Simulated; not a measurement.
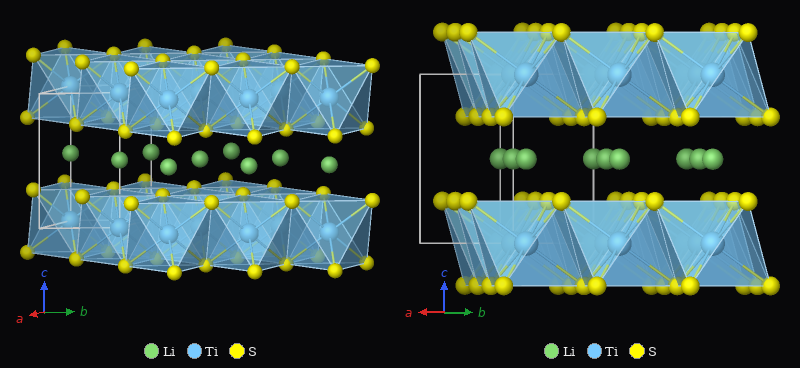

Polyhedra are drawn about Ti (bonds: S–Ti below 2.7 Å); other atoms are plain spheres. Two views of the same piece.

The compound is LiTiS₂ (space group P-3m1, No. 164), taken as a calculation's input that goes back to an entry of the Crystallography Open Database (an earlier step may have relaxed or displaced it).

Sharing among the drawn polyhedra:

```
site       polyhedron  corner-sharing neighbours  edge-sharing  face-sharing  bond (Å)
  Ti  TiS6 octahedron                          0             6             0      2.43
```

They form layers of edge-sharing octahedra parallel to (001). Their corner atoms also have Li as close neighbours (those links are not drawn).

Timing: the run behind this (4 atoms in its input) took 34 s (wall time) on one thread (processor not recorded). The program was a development build.
